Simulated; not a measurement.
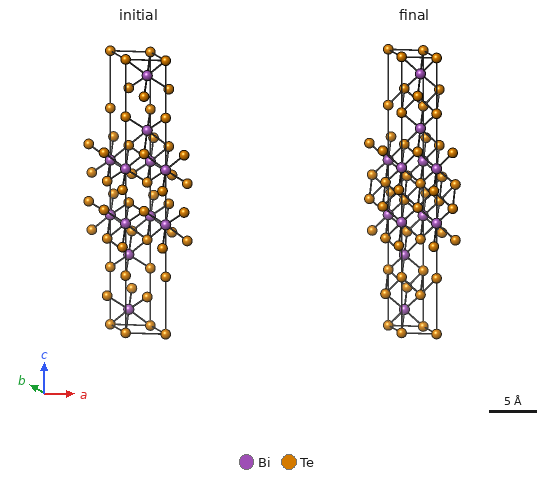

The structure of a crystal of Bi2Te3 (set up in R-3m) before (left) and after (right) a relaxation, at one scale.

The picture is a ball-and-stick view of the conventional cell (3 times the calculation's cell), seen slightly off an axis. Lengths and directions refer to the drawn axes.

The run lets cell and atoms move.

Computed with Kohn-Sham DFT of a periodic cell, PBE, built-in PAW.

The input:
```yaml
crystal:
  lattice:
    - [2.193, 1.2661291403, 10.1656666667]
    - [-2.193, 1.2661291403, 10.1656666667]
    - [0.0, -2.5322582807, 10.1656666667]
  atoms:
    - { symbol: Bi, position: [0.6, 0.6, 0.6] }
    - { symbol: Bi, position: [0.4, 0.4, 0.4] }
    - { symbol: Te, position: [0.7905, 0.7905, 0.7905] }
    - { symbol: Te, position: [0.2095, 0.2095, 0.2095] }
    - { symbol: Te, position: [0.0, 0.0, 0.0] }
hamiltonian:
  xc: pbe
  pseudopotentials: { kind: paw }
kpoints:
  mp_grid: { grid: [7, 7, 7] }
scf:
  occupations: { method: fermi_dirac, width: 0.05 }
output:
  forces: true
  stress: true
  eigenvalues: true
  write_density: true
  write_potential: true
  elf: true
  volumetric_format: npy
relax:
  f_tol: 0.01
  max_steps: 40
  cell: { stress_tol: 0.05, p_target: 20.0 }
```

Run as
```bash
dft run input.yaml --threads 2 --pin off --max-ram 5632MiB --backend cpu --events-out ev --progress --plain --runs-dir out
```

Summarise the run.

The largest moves relative to the cell, 0.23 Å, are those of Te atoms. Largest moves by element: Te 0.23 Å, Bi 0.04 Å. Cell: a = b 4.386 → 3.826 Å (−12.8 %), c 30.497 → 30.782 Å (+0.9 %). Volume −23.2 %. Near-neighbour distances that change, for instance: Te–Te 3.638 → 3.098 Å, Bi–Te 3.247 → 3.041 Å, Bi–Te 3.074 → 2.950 Å. Bond angles that change, for instance: Te–Bi–Te 91.0° → 80.9°, Bi–Te–Bi 91.0° → 80.9°, Te–Bi–Te 91.9° → 100.6°. The space group stays R-3m (No. 166). The energy rises by 492 meV per atom in 9 accepted moves (11 points after the start). With the target pressure of 20 GPa, the enthalpy E + pV changes by −488 meV per atom. Largest force component: 0.042 eV/Å at the start, 0.0016 eV/Å at the end. Pressure: 1.90 GPa at the start and 19.99 GPa at the end. The line search rejected the trial step at point 7 of the run, counted from 0. At 1 point the geometry stayed and the basis and grid were re-selected for the new cell (energy shift of 1.0 meV per atom at most each time).

The PBE cell relaxation behind this (5 atoms in its input) took 2.6 min on 2 threads of Intel Xeon Platinum 8259CL (Skylake/Cascade Lake), with a peak memory of 0.69 GiB. The host was shared, and the program was a development build.
